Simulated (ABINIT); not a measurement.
## Run report: AlIr, phonon bands calculation (part 3 of 4)

AlIr (Pm-3m, 2 atoms in the cell); Kohn-Sham DFT of a periodic cell, LDA, PseudoDojo NC SR LDA v0.4.1 standard, no spin polarisation (ABINIT 10.8.3); cutoff 707.5 eV, 8×8×8 k-mesh, fermi-dirac of 0.136 eV. The structure derives from a Materials Project entry.

Geometry of the input (Å; fractional positions):
```
2.9946  0.0000  0.0000
0.0000  2.9946  0.0000
0.0000  0.0000  2.9946
Ir 0.5000  0.5000  0.5000
Al 0.0000  0.0000  0.0000
```

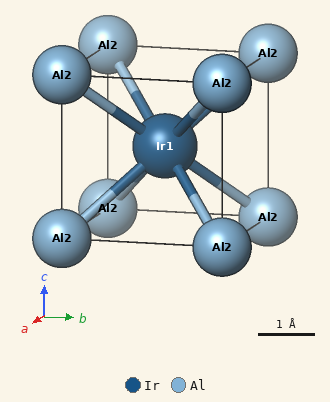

Figure 1. The structure as given in the input (ball-and-stick view of the cell of the calculation, seen slightly off an axis; atoms are numbered from 1 in the order of the input). An atom can appear more than once, as a periodic image.

## Log, continued
```
 dfpt_looppert : total number of electrons, from k and k+q
  fully or partially occupied states are    2.000000E+01 and    2.000000E+01.
 Initialisation of the first-order wave-functions :
  ireadwf=   0

--- !BeginCycle
iteration_state: {dtset: 3, }
solver: {iscf: 7, nstep: 80, nline: 4, wfoptalg: 0, }
tolerances: {tolvrs: 1.00E-08, }
...

     iter   2DEtotal(Ha)        deltaE(Ha) residm    vres2
-ETOT  1   8.7252353282940     -3.389E+01 4.627E-01 1.319E+04
 ETOT  2   27.797599236042      1.907E+01 6.018E-02 7.116E+04
 ETOT  3   5.6734426723948     -2.212E+01 5.109E-03 7.620E+02
 ETOT  4   5.4383111021049     -2.351E-01 2.863E-04 6.752E-01
 ETOT  5   5.4381545170635     -1.566E-04 1.476E-05 5.345E-04
 ETOT  6   5.4381541330200     -3.840E-07 1.110E-06 1.722E-04
 ETOT  7   5.4381540796916     -5.333E-08 4.727E-08 4.305E-08
 ETOT  8   5.4381540796957      4.071E-12 8.016E-09 8.297E-08
 ETOT  9   5.4381540796799     -1.582E-11 3.628E-10 3.061E-08
 ETOT 10   5.4381540796702     -9.621E-12 6.333E-11 3.090E-11

 At SCF step   10       vres2   =  3.09E-11 < tolvrs=  1.00E-08 =>converged.
================================================================================

 ----iterations are completed or convergence reached----

 Mean square residual over all n,k,spin=   69.092E-15; max=  63.328E-12

 2DEtotal=    0.5438154080E+01 Ha. Also 2DEtotal=    0.147979711127E+03 eV
    (2DErelax=   -3.7172773358E+01 Ha. 2DEnonrelax=    4.2610927438E+01 Ha)
    (  non-var. 2DEtotal :    5.4381537916E+00 Ha)

--------------------------------------------------------------------------------
 Perturbation wavevector (in red.coord.)   0.500000  0.000000  0.000000
 Perturbation : displacement of atom   2   along direction   2
 Found     2 symmetries that leave the perturbation invariant.
 symkpt : the number of k-points, thanks to the symmetries,
 is reduced to   320 .

--------------------------------------------------------------------------------

--------------------------------------------------------------------------------

 dfpt_looppert : total number of electrons, from k and k+q
  fully or partially occupied states are    2.000000E+01 and    2.000000E+01.
 Initialisation of the first-order wave-functions :
  ireadwf=   0

--- !BeginCycle
iteration_state: {dtset: 3, }
solver: {iscf: 7, nstep: 80, nline: 4, wfoptalg: 0, }
tolerances: {tolvrs: 1.00E-08, }
...

     iter   2DEtotal(Ha)        deltaE(Ha) residm    vres2
-ETOT  1   2.7734341578523     -1.673E+01 5.840E-01 1.152E+02
 ETOT  2   2.7046473432581     -6.879E-02 5.675E-02 7.911E-01
 ETOT  3   2.7035145013303     -1.133E-03 7.776E-04 5.702E-02
 ETOT  4   2.7034445768217     -6.992E-05 3.652E-05 1.869E-04
 ETOT  5   2.7034444113387     -1.655E-07 1.452E-06 2.164E-04
 ETOT  6   2.7034444463109      3.497E-08 1.090E-07 3.282E-04
 ETOT  7   2.7034443433797     -1.029E-07 3.958E-09 3.378E-09

 At SCF step    7       vres2   =  3.38E-09 < tolvrs=  1.00E-08 =>converged.
================================================================================

 ----iterations are completed or convergence reached----

 Mean square residual over all n,k,spin=   75.237E-13; max=  39.585E-10

 2DEtotal=    0.2703444343E+01 Ha. Also 2DEtotal=    0.735644682222E+02 eV
    (2DErelax=   -1.6796867011E+01 Ha. 2DEnonrelax=    1.9500311354E+01 Ha)
    (  non-var. 2DEtotal :    2.7034432568E+00 Ha)

================================================================================

 ---- first-order wavefunction calculations are completed ----

 ==> Compute Derivative Database <==

  Dynamical matrix, in cartesian coordinates,
   if specified in the inputs, asr has been imposed
     j1       j2             matrix element
  dir pert dir pert     real part    imaginary part

   1    1   1    1         0.2018168567         0.0000000000

   2    1   2    1         0.0765148753         0.0000000000

   3    1   3    1         0.0765148753         0.0000000000

   1    2   1    2         0.1698201445         0.0000000000

   2    2   2    2         0.0844218722         0.0000000000

   3    2   3    2         0.0844218722         0.0000000000

  Phonon wavevector (reduced coordinates) :  0.50000  0.00000  0.00000
 Phonon energies in Hartree :
   4.672977E-04  4.672977E-04  7.589259E-04  1.310129E-03  1.310129E-03
   1.858152E-03
 Phonon frequencies in cm-1    :
   1.025600E+02  1.025600E+02  1.665650E+02  2.875401E+02  2.875401E+02
   4.078172E+02

================================================================================
== DATASET  4 ==================================================================

--- !DatasetInfo
iteration_state: {dtset: 4, }
dimensions: {natom: 2, nkpt: 512, mband: 18, nsppol: 1, nspinor: 1, nspden: 1, mpw: 1189, }
cutoff_energies: {ecut:  26.0, pawecutdg:  -1.0, }
electrons: {nelect:   2.00000000E+01, charge:   0.00000000E+00, occopt:   3.00000000E+00, tsmear:   4.99790782E-03, }
meta: {optdriver: 1, rfphon: 1, }
...

 mkfilename : getwfk/=0, take file _WFK from output of DATASET   1.

 Exchange-correlation functional for the present dataset will be:
  LDA: Perdew-Wang 92 LSD fit to Ceperley-Alder data - ixc=7
  J.P.Perdew and Y.Wang, PRB 45, 13244 (1992)

 Real(R)+Recip(G) space primitive vectors, cartesian coordinates (Bohr,Bohr^-1):
 R(1)=  5.6588885  0.0000000  0.0000000  G(1)=  0.1767131  0.0000000  0.0000000
 R(2)=  0.0000000  5.6588885  0.0000000  G(2)=  0.0000000  0.1767131  0.0000000
 R(3)=  0.0000000  0.0000000  5.6588885  G(3)=  0.0000000  0.0000000  0.1767131
 Unit cell volume ucvol=  1.8121470E+02 bohr^3
 Angles (23,13,12)=  9.00000000E+01  9.00000000E+01  9.00000000E+01 degrees
 setup1 : take into account q-point for computing boxcut.

 getcut: wavevector=  0.5000  0.5000  0.0000  ngfft=  27  27  27
         ecut(hartree)=     26.000   => boxcut(ratio)=   1.92621

--- Pseudopotential description ------------------------------------------------
- pspini: atom type   1  psp file is ./Ir.upf
  77.00000  17.00000  180309                  znucl, zion, pspdat
12 -1012 3 -1 1296                            pspcod,pspxc,lmax,lloc,mmax
     nproj     2     2     2     2

- pspini: atom type   2  psp file is ./Al.upf
  13.00000   3.00000  180309                  znucl, zion, pspdat
12 -1012 2 -1 1854                            pspcod,pspxc,lmax,lloc,mmax
     nproj     2     2     2     0

--------------------------------------------------------------------------------

 ==>  initialize data related to q vector <==

 The list of irreducible perturbations for this q vector is:
    1)    idir= 1    ipert=   1
    2)    idir= 3    ipert=   1
    3)    idir= 1    ipert=   2
    4)    idir= 3    ipert=   2

================================================================================

 The perturbation idir=   2  ipert=   1 is
 symmetric of a previously calculated perturbation.
 So, its SCF calculation is not needed.

 The perturbation idir=   2  ipert=   2 is
 symmetric of a previously calculated perturbation.
 So, its SCF calculation is not needed.

--------------------------------------------------------------------------------
 Perturbation wavevector (in red.coord.)   0.500000  0.500000  0.000000
 Perturbation : displacement of atom   1   along direction   1
 Found     2 symmetries that leave the perturbation invariant.
 symkpt : the number of k-points, thanks to the symmetries,
 is reduced to   320 .

--------------------------------------------------------------------------------

--------------------------------------------------------------------------------

 dfpt_looppert : total number of electrons, from k and k+q
  fully or partially occupied states are    2.000000E+01 and    2.000000E+01.
 Initialisation of the first-order wave-functions :
  ireadwf=   0

--- !BeginCycle
iteration_state: {dtset: 4, }
solver: {iscf: 7, nstep: 80, nline: 4, wfoptalg: 0, }
tolerances: {tolvrs: 1.00E-08, }
...

     iter   2DEtotal(Ha)        deltaE(Ha) residm    vres2
-ETOT  1   9.9596049781662     -3.238E+03 7.124E+00 9.533E+03
 ETOT  2   6.3871622605361     -3.572E+00 2.929E-02 5.922E+02
 ETOT  3   6.1479588397501     -2.392E-01 2.770E-03 1.037E+01
 ETOT  4   6.1434124901348     -4.546E-03 8.611E-05 4.204E-02
 ETOT  5   6.1434614645400      4.897E-05 1.456E-05 1.521E-01
 ETOT  6   6.1433831596928     -7.830E-05 2.395E-07 1.805E-03
 ETOT  7   6.1433822000217     -9.597E-07 7.209E-08 1.308E-07
 ETOT  8   6.1433821999376     -8.413E-11 6.007E-10 9.981E-10

 At SCF step    8       vres2   =  9.98E-10 < tolvrs=  1.00E-08 =>converged.
================================================================================

 ----iterations are completed or convergence reached----

 Mean square residual over all n,k,spin=   18.633E-13; max=  60.071E-11

 2DEtotal=    0.6143382200E+01 Ha. Also 2DEtotal=    0.167169945899E+03 eV
    (2DErelax=   -3.2419625643E+03 Ha. 2DEnonrelax=    3.2481059465E+03 Ha)
    (  non-var. 2DEtotal :    6.1433811945E+00 Ha)

--------------------------------------------------------------------------------
 Perturbation wavevector (in red.coord.)   0.500000  0.500000  0.000000
 Perturbation : displacement of atom   1   along direction   3
 Found     2 symmetries that leave the perturbation invariant.
 symkpt : the number of k-points, thanks to the symmetries,
 is reduced to   288 .

--------------------------------------------------------------------------------

--------------------------------------------------------------------------------

 dfpt_looppert : total number of electrons, from k and k+q
  fully or partially occupied states are    2.000000E+01 and    2.000000E+01.
 Initialisation of the first-order wave-functions :
  ireadwf=   0

--- !BeginCycle
iteration_state: {dtset: 4, }
solver: {iscf: 7, nstep: 80, nline: 4, wfoptalg: 0, }
tolerances: {tolvrs: 1.00E-08, }
...

     iter   2DEtotal(Ha)        deltaE(Ha) residm    vres2
-ETOT  1   3.8452934639907     -2.834E+03 6.297E+00 1.982E+02
 ETOT  2   3.1312841324719     -7.140E-01 4.882E-02 7.535E+00
 ETOT  3   3.1241970123091     -7.087E-03 1.346E-03 1.658E-01
 ETOT  4   3.1240540819061     -1.429E-04 1.390E-04 1.592E-03
 ETOT  5   3.1240546412381      5.593E-07 3.334E-06 4.291E-03
 ETOT  6   3.1240527394547     -1.902E-06 5.233E-07 6.471E-04
 ETOT  7   3.1240523994201     -3.400E-07 6.515E-09 2.301E-08
 ETOT  8   3.1240523993541     -6.594E-11 1.681E-09 1.010E-10

 At SCF step    8       vres2   =  1.01E-10 < tolvrs=  1.00E-08 =>converged.
================================================================================

 ----iterations are completed or convergence reached----

 Mean square residual over all n,k,spin=   13.632E-13; max=  16.813E-10

 2DEtotal=    0.3124052399E+01 Ha. Also 2DEtotal=    0.850097964915E+02 eV
    (2DErelax=   -2.8348703015E+03 Ha. 2DEnonrelax=    2.8379943539E+03 Ha)
    (  non-var. 2DEtotal :    3.1240516867E+00 Ha)

--------------------------------------------------------------------------------
 Perturbation wavevector (in red.coord.)   0.500000  0.500000  0.000000
 Perturbation : displacement of atom   2   along direction   1
 Found     2 symmetries that leave the perturbation invariant.
 symkpt : the number of k-points, thanks to the symmetries,
 is reduced to   320 .

--------------------------------------------------------------------------------

--------------------------------------------------------------------------------

 dfpt_looppert : total number of electrons, from k and k+q
  fully or partially occupied states are    2.000000E+01 and    2.000000E+01.
 Initialisation of the first-order wave-functions :
  ireadwf=   0

--- !BeginCycle
iteration_state: {dtset: 4, }
solver: {iscf: 7, nstep: 80, nline: 4, wfoptalg: 0, }
tolerances: {tolvrs: 1.00E-08, }
...

     iter   2DEtotal(Ha)        deltaE(Ha) residm    vres2
-ETOT  1   5.4710401531561     -2.599E+01 8.842E-01 6.422E+03
 ETOT  2   3.4655769129049     -2.005E+00 3.124E-02 5.939E+02
 ETOT  3   3.2209740512000     -2.446E-01 8.492E-04 3.462E+00
 ETOT  4   3.2192378253567     -1.736E-03 1.597E-04 8.098E-03
 ETOT  5   3.2192310097227     -6.816E-06 2.668E-05 1.498E-05
 ETOT  6   3.2192309982612     -1.146E-08 6.374E-06 1.309E-07
 ETOT  7   3.2192309982059     -5.531E-11 1.011E-06 1.589E-09

 At SCF step    7       vres2   =  1.59E-09 < tolvrs=  1.00E-08 =>converged.
================================================================================

 ----iterations are completed or convergence reached----

 Mean square residual over all n,k,spin=   41.587E-11; max=  10.113E-07

 2DEtotal=    0.3219230998E+01 Ha. Also 2DEtotal=    0.875997381072E+02 eV
    (2DErelax=   -2.8241824178E+01 Ha. 2DEnonrelax=    3.1461055176E+01 Ha)
    (  non-var. 2DEtotal :    3.2192312178E+00 Ha)

--------------------------------------------------------------------------------
 Perturbation wavevector (in red.coord.)   0.500000  0.500000  0.000000
 Perturbation : displacement of atom   2   along direction   3
 Found     2 symmetries that leave the perturbation invariant.
 symkpt : the number of k-points, thanks to the symmetries,
 is reduced to   288 .

--------------------------------------------------------------------------------

--------------------------------------------------------------------------------

 dfpt_looppert : total number of electrons, from k and k+q
  fully or partially occupied states are    2.000000E+01 and    2.000000E+01.
 Initialisation of the first-order wave-functions :
  ireadwf=   0

--- !BeginCycle
iteration_state: {dtset: 4, }
solver: {iscf: 7, nstep: 80, nline: 4, wfoptalg: 0, }
tolerances: {tolvrs: 1.00E-08, }
...

     iter   2DEtotal(Ha)        deltaE(Ha) residm    vres2
-ETOT  1   2.2584181120004     -1.643E+01 5.092E-01 8.583E+01
 ETOT  2   2.2014117539784     -5.701E-02 5.695E-02 2.691E-01
 ETOT  3   2.2012653853251     -1.464E-04 1.541E-03 1.621E-03
 ETOT  4   2.2012646886080     -6.967E-07 8.573E-05 8.382E-06
 ETOT  5   2.2012647062707      1.766E-08 6.779E-06 4.204E-05
 ETOT  6   2.2012646850203     -2.125E-08 3.409E-07 1.238E-06
 ETOT  7   2.2012646843756     -6.446E-10 3.117E-08 1.751E-10

 At SCF step    7       vres2   =  1.75E-10 < tolvrs=  1.00E-08 =>converged.
================================================================================

 ----iterations are completed or convergence reached----

 Mean square residual over all n,k,spin=   20.913E-12; max=  31.166E-09

 2DEtotal=    0.2201264684E+01 Ha. Also 2DEtotal=    0.598994635562E+02 eV
    (2DErelax=   -1.6488163448E+01 Ha. 2DEnonrelax=    1.8689428132E+01 Ha)
    (  non-var. 2DEtotal :    2.2012645995E+00 Ha)

================================================================================

 ---- first-order wavefunction calculations are completed ----

 ==> Compute Derivative Database <==

  Dynamical matrix, in cartesian coordinates,
   if specified in the inputs, asr has been imposed
     j1       j2             matrix element
  dir pert dir pert     real part    imaginary part

   1    1   1    1         0.1918426551         0.0000000000
   1    1   2    2        -0.0760029866         0.0000003244

   2    1   2    1         0.1918426551         0.0000000000
   2    1   1    2        -0.0760029866         0.0000003244

   3    1   3    1         0.0975564338         0.0000000000

   1    2   2    1        -0.0760029866        -0.0000003244
   1    2   1    2         0.1005286594         0.0000000000

   2    2   1    1        -0.0760029866        -0.0000003244
   2    2   2    2         0.1005286594         0.0000000000

   3    2   3    2         0.0687400700         0.0000000000

  Phonon wavevector (reduced coordinates) :  0.50000  0.50000  0.00000
 Phonon energies in Hartree :
   5.276533E-04  5.913288E-04  5.913288E-04  1.182202E-03  1.497247E-03
   1.497247E-03
 Phonon frequencies in cm-1    :
   1.158065E+02  1.297817E+02  1.297817E+02  2.594633E+02  3.286078E+02
   3.286078E+02

================================================================================
== DATASET  5 ==================================================================

--- !DatasetInfo
iteration_state: {dtset: 5, }
dimensions: {natom: 2, nkpt: 512, mband: 18, nsppol: 1, nspinor: 1, nspden: 1, mpw: 1189, }
cutoff_energies: {ecut:  26.0, pawecutdg:  -1.0, }
electrons: {nelect:   2.00000000E+01, charge:   0.00000000E+00, occopt:   3.00000000E+00, tsmear:   4.99790782E-03, }
meta: {optdriver: 1, rfphon: 1, }
...

 mkfilename : getwfk/=0, take file _WFK from output of DATASET   1.
```

Run time: the ABINIT run behind this needed 4 min on 4 MPI ranks of Intel Xeon 6975P-C (Granite Rapids). The host was shared with other jobs, which can slow a run.
